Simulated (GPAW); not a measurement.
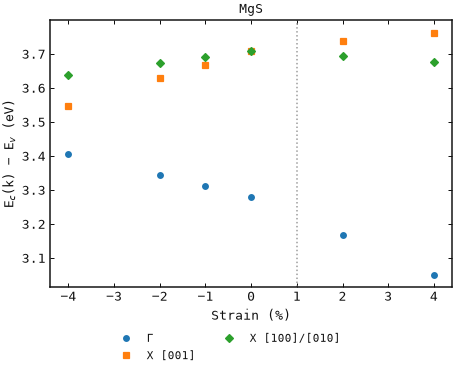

Lowest conduction level at each named k point, counted from the valence-band top at Γ. One run is left out (dotted line).

System: zincblende MgS, space group F-43m (No. 216), 2 atoms in the primitive cell; unstrained, cubic a = 5.666 Å. The cell is strained along z by the value listed, with the other lengths fixed. The atoms keep their fractional positions. Points keep the names of the unstrained cell; those that the strain makes unlike carry their directions on the cubic axes x, y, z. Level of theory: PBEsol, PAW data sets generated in the run's folder for this functional, no spin polarisation, no spin-orbit coupling, 8×8×8 k mesh, 800 eV cutoff; code GPAW.

```
strain  Γ (eV)  X [001] (eV)  X [100]/[010] (eV)
  −4 %    3.41          3.55                3.64
  −2 %    3.34          3.63                3.67
  −1 %    3.31          3.67                3.69
   0 %    3.28          3.71                3.71
  +2 %    3.17          3.74                3.69
  +4 %    3.05          3.76                3.68
```

> Fill in the row for +1 %.

Fits through the other points give 3.22 eV at Γ, 3.72 eV at X [001] and 3.70 eV at X [100]/[010] (parabolas). The run itself gives 3.22, 3.72 and 3.70 eV, within 0.01 eV of the estimates.

> How does the strain split the X points of the conduction band?

Unstrained, the X points are equivalent. At −4 % the lowest conduction level is 3.55 eV at X [001] and 3.64 eV at X [100]/[010] above the valence top, a splitting of 0.09 eV, or 23 meV for each 1 % of strain on average.

The strain splits the threefold valence top at Γ, and levels count from its highest part. LDA, GGA and most meta-GGA functionals understate gaps. The usual form of MgS is rocksalt.

Cost: 7 timed runs behind this (PBEsol band structure; inputs of 2 atoms) took 65 to 82 s of wall time each (median 82 s), on one thread of Arm Neoverse V2. The hosts were shared with other jobs.
